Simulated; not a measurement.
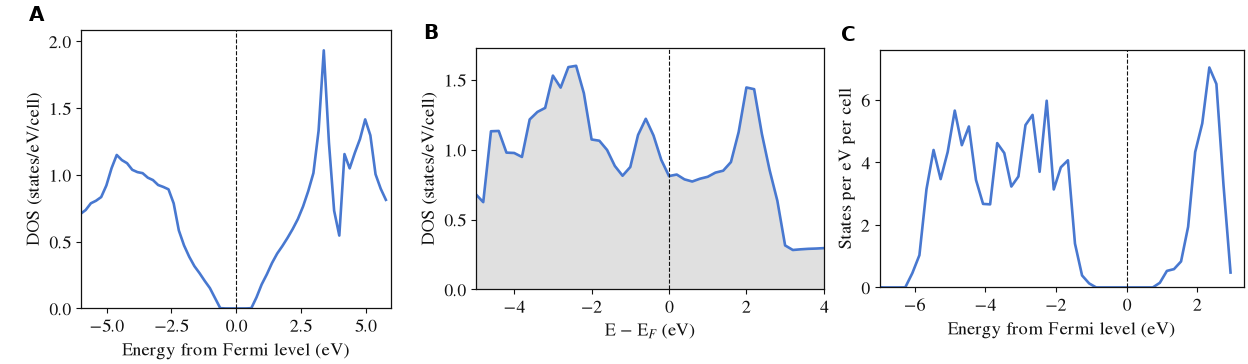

Three computed total densities of states (energies from the Fermi level, put mid-gap where there is a gap).

### Match each plot to its system.
1. BP, space group F-43m (No. 216), 2 atoms in the cell; PBE, the program
2. TiPbO3, space group P4mm, 5 atoms in the cell; PBE, the program
3. Os, space group Fm-3m, 1 atom in the cell; PBE, the program

A is 1 (BP: gap 1.2 eV, 2 atoms in the cell); B is 3 (Os: metal, 1 atom in the cell); C is 2 (TiPbO3: gap 1.8 eV, 5 atoms in the cell).

Timing: 3 timed runs behind this needed 6.7 to 35 s of wall time each, on 1 to 2 threads of Arm Neoverse V1. The hosts were shared with other jobs. The program was a development build.
